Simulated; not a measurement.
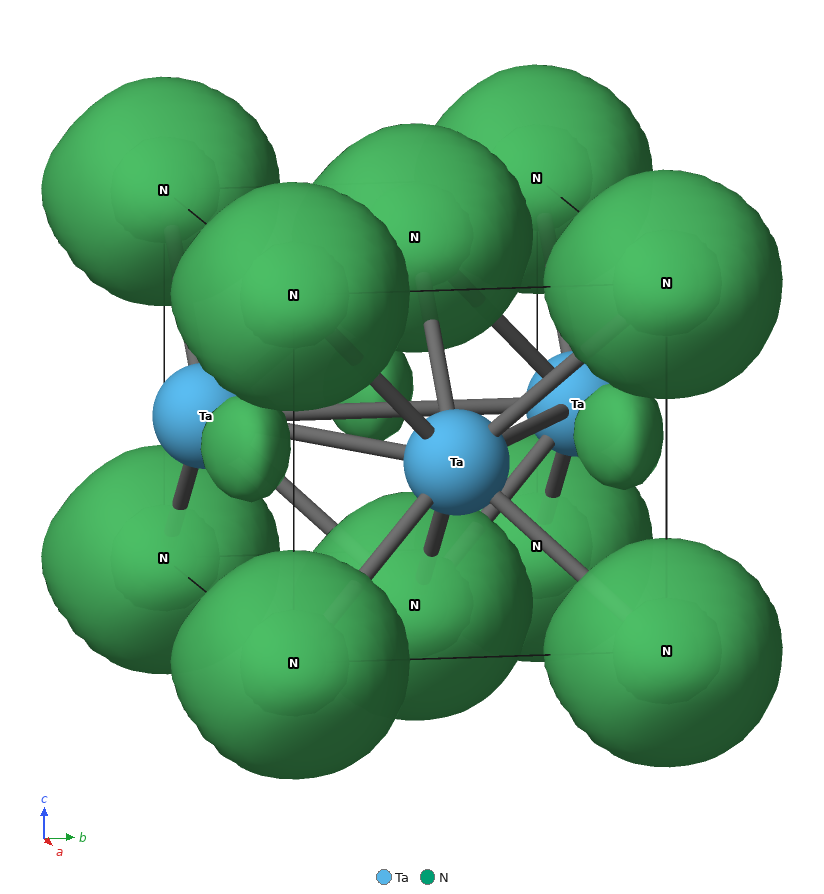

Figure 1: TaN. Isosurface of the electron localisation function at 0.65 (green), seen slightly off an axis. Core shells and regions of very low density are left out. Sticks mark near contacts.

Space group Cm; changed on purpose from its base cell (all Ta atoms moved +0.100 Å, as atom 1 towards its neighbour atom 2 (N) at 2.226 A); not relaxed (largest force 1.4 eV/Å); computed pressure about −3 GPa in this cell.

Computed with an electronic-structure code, DFT PBEsol, scalar-relativistic, plane waves, PAW.

Input file:

```
crystal:
  lattice:
    - [2.9379988584, 0.0, 0.0]
    - [-1.4689994292, 2.5443816477, 0.0]
    - [0.0, 0.0, 2.883]
  atoms:
    - { symbol: Ta, position: [0.3183589795, 0.6367179589, 0.4775384692] }
    - { symbol: "N", position: [0.0, 0.0, 0.0] }
basis:
  ecutwfc: 420
kpoints:
  mp_grid: { grid: [18, 18, 16] }
hamiltonian:
  xc: pbesol
scf:
  occupations: { method: gaussian, width: 0.15 }
output:
  forces: true
  stress: true
  eigenvalues: true
  write_density: true
  write_potential: true
  elf: true
  volumetric_format: npy
```

Launched as:

```sh
dft run input.yaml --threads 1 --pin off --max-ram 2560MiB --backend cpu --events-out ev --progress --plain --runs-dir out
```

Below, planes, directions and counts refer to the conventional cell (a = 5.09 Å, b = 2.94 Å, c = 2.88 Å, α = 90.00°, β = 90.00°, γ = 90.00°).

Where are the electrons localised?

Answer. The ELF exceeds this value in two regions wrapped around N (the valence shell of each) and two pockets between the atoms, centred on no nucleus (multi-centre or interstitial), counted in one cell of 4 atoms. Any copies at cell faces, edges or corners count once.

Values along some short contacts:
Ta–N (2.13 Å): the ELF peaks at about 0.80 in the valence shell of N, 0.6 Å from its nucleus, and is about 0.20 at the midpoint: no localised pair shows between them. Ta–Ta (2.88 Å): the ELF is about 0.25 at the midpoint; no localised pair shows between them.

Does the calculation make it a metal, or give it a gap?

Answer. It has no gap at the Fermi level in this calculation; for some compounds with open d or f shells that is a failure of the functional, or of the magnetic order tried, and not a property.

Cost: the PBEsol single point behind this (2 atoms in its input) needed 1.9 min (wall time) on one thread of Intel Xeon at 2.5 GHz (Skylake/Cascade Lake), with a peak memory of 0.74 GiB. The host was shared with other jobs. The program was a development build.
